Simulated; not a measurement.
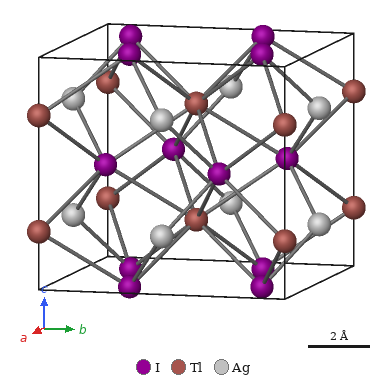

Crystal structure, ball-and-stick style, seen slightly off an axis. One conventional unit cell is framed, with atoms on its boundary repeated. Cell: a = 8.44 Å, b = 8.44 Å, c = 7.75 Å, α = 90.00°, β = 90.00°, γ = 90.00°.

About the cell: it is a structure as deposited in the Crystallography Open Database, scaled to 103.6 % of the listed volume, and it is unrelaxed. A calculation with the program used it as input.

**What can be read from this drawing?**

This is TlAgI₂. It takes space group I4/mcm (No. 140) on a body-centred tetragonal lattice. The cell comprises 4 formula units: 4 Tl, 4 Ag, 8 I. The numbers of neighbours within bonding distance are Tl 8, Ag 4 and I 6.

Method: DFT, PAW plane waves, r2SCAN; an energy cutoff of 500 eV, k-points about 0.22 Å⁻¹ apart, Fermi-Dirac smearing of 0.05 eV, no spin polarisation.

**Classify it as metallic or gapped, with the value.**

A semiconductor at this level, with a gap of 2.11 eV on the k-mesh.

**What are the atomic charges by Bader's partition?**

Tl +0.63 e; Ag +0.36 e; I -0.49 e.

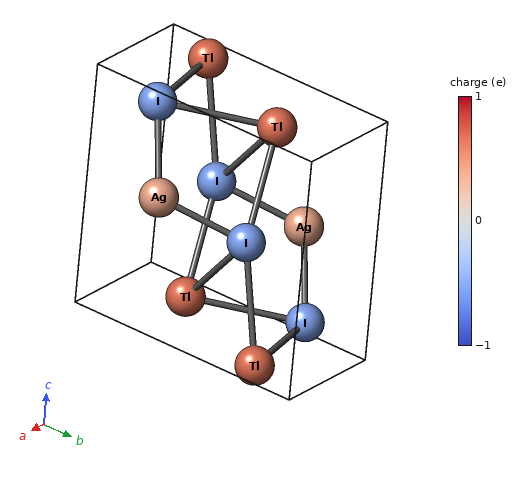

The atoms coloured by those charges. The run's cell of 8 atoms is drawn, so axes and origin can differ from the first picture.

**Has the structure come to rest?**

No. The largest force is 0.13 eV/Å, on I. The pressure is -0.3 GPa, so the cell would contract.

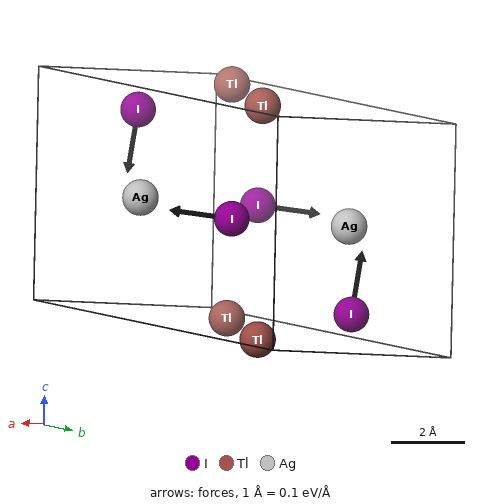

The forces as arrows. The run's cell of 8 atoms is drawn, so axes and origin can differ from the first picture.

The run behind this (8 atoms in its input) took 1.7 min (wall time) on one thread (processor not recorded). The program was a development build.
